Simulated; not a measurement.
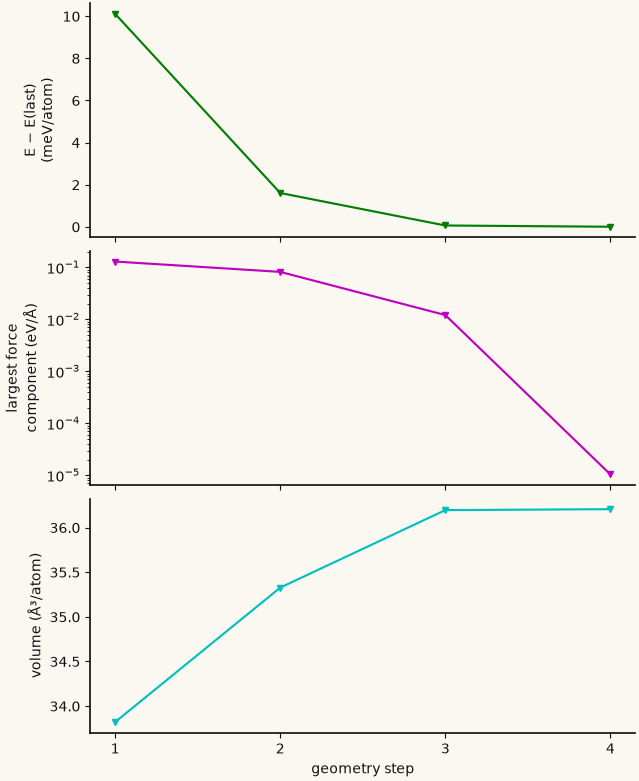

History of a geometry optimisation. The run: KInTe₂ (I4/mcm, 8 atoms in the cell), by the program, DFT, PAW plane waves, PBE; cutoff 420 eV, 5×5×5 k-mesh, Fermi–Dirac smearing of 0.1 eV. Atoms and cell relax. A closing SCF on a freshly chosen basis isn't drawn.

The optimisation met its thresholds at geometry 4, counting the start as the first. The energy fell by about 10 meV/atom from the first step to the last. The largest force component goes from about 0.13 eV/Å at the start to 10⁻⁵ eV/Å at the end. The volume grows from 33.8 to 36.2 Å³ per atom (+7 %).

Time and hardware: the run behind this (8 atoms in its input) took 80 s of wall time on 2 threads (processor not recorded). The program was a development build.
